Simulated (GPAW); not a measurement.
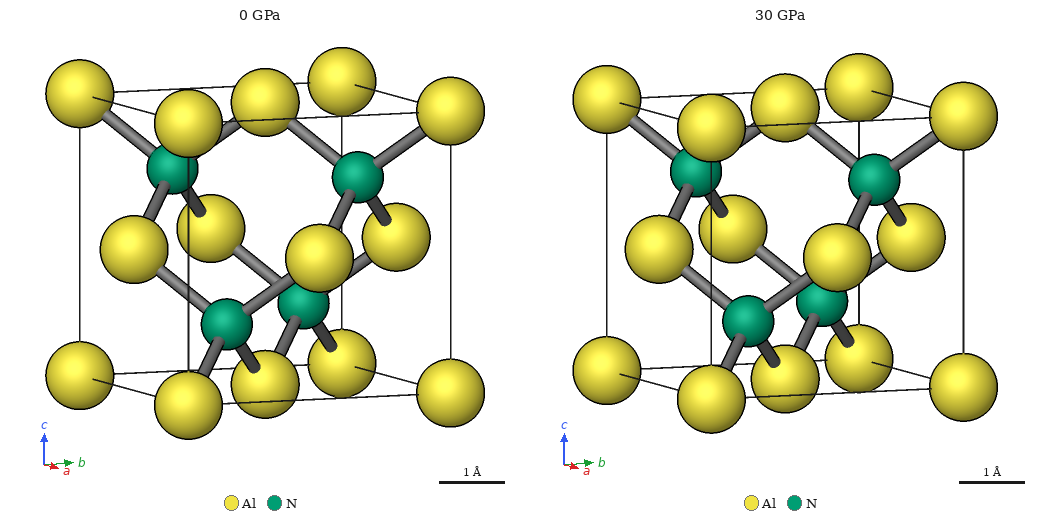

AlN, zinc blende type, space group F-43m (No. 216), relaxed (cell and atoms) under a series of hydrostatic pressures; the conventional cell is drawn at the lowest and the highest, to one scale (sticks follow a distance rule). The start was a structure listed in the Materials Project. Other forms of this composition are known.

Alike in all runs: GPAW 26.7.0; functional PBEsol; potentials PAW data sets generated in the run's folder for this functional; cutoff 800 eV; k mesh 10 × 10 × 10 on the run's cell of 2 atoms; occupations fermi-dirac, width 0.05 eV; no spin polarisation; no spin-orbit coupling.

| pressure (GPa) | volume (Å³/atom) | a (Å) | gap (eV) |
| --- | --- | --- | --- |
| 0.0 | 10.528 | 4.383 | 3.18 |
| 2.2 | 10.417 | 4.368 | 3.18 |
| 5.0 | 10.283 | 4.349 | 3.19 |
| 10.2 | ? | ? | ? |
| 20.0 | 9.687 | 4.263 | 3.21 |
| 29.9 | 9.367 | 4.216 | 3.22 |

### Fit a third-order Birch-Murnaghan equation to the rows given and use it to fill in the volume that is left out.

The fit gives V0 = 10.53 Å³/atom, B0 = 203 GPa and B0′ = 3.9, which puts the volume at 10.2 GPa at 10.06 Å³/atom. The run gave volume 10.057 Å³/atom; a 4.317 Å; gap 3.20 eV.

### How does the gap move over the whole range?

It widens from 3.18 to 3.22 eV.

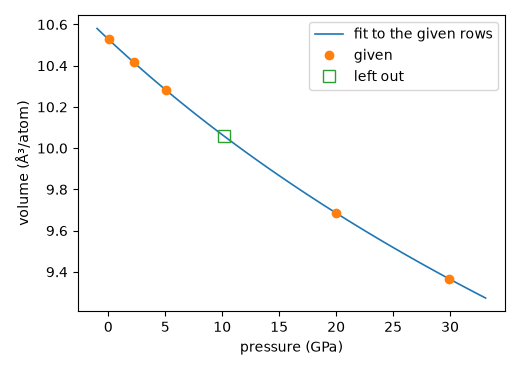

Volume against pressure, with the fit. The structure was kept in its own symmetry, so a change to another phase within this range wouldn't be seen. Gaps are the least found among the computed k-points, which can miss the band edges.

Caveat: the grids may change between steps.

Timing: 6 timed runs behind this (PBEsol cell relaxation; inputs of 2 atoms) needed 13 to 31 s of wall time each (median 30 s), on one thread of Arm Neoverse V2. The hosts were shared with other jobs, which can slow a run.
